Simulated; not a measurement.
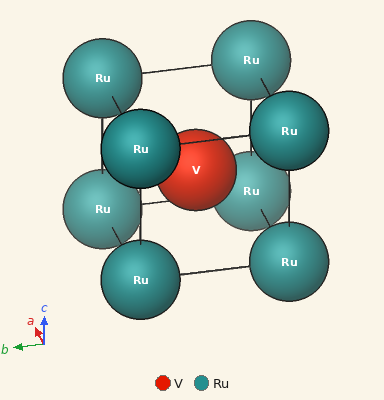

Drawn in the spheres-only manner and seen from a general direction. The unit cell is drawn as a box.

VRu, a = 3.00 Å, b = 3.00 Å, c = 2.91 Å, α = 90.00°, β = 90.00°, γ = 90.00°.

Calculation details: unnamed code, DFT PBE, scalar-relativistic, plane waves, PAW; wavefunction cutoff 420 eV, 14×14×14 k-points, Gaussian smearing of 0.1 eV, no spin polarisation.

> Does it come out as a metal, or with a gap?

No gap: in this calculation bands cross the Fermi level.

> State the hydrostatic pressure.

The computed pressure is 8.3 GPa (compressed: it would expand). The stress isn't hydrostatic: its largest component is 10.9 GPa in size.

The starting point was a structure as deposited in the Crystallography Open Database. Later steps of the study changed the cell or its atoms. It was run through an electronic-structure code as a DFT input.

At this level of theory the cell isn't at rest (compressed, at 8 GPa), so its distances can differ from those at equilibrium, the more so the softer the solid.

Timing: the PBE single point behind this (2 atoms in its input) took 9.2 s (wall time) on one thread (processor not recorded). The program was a development build.
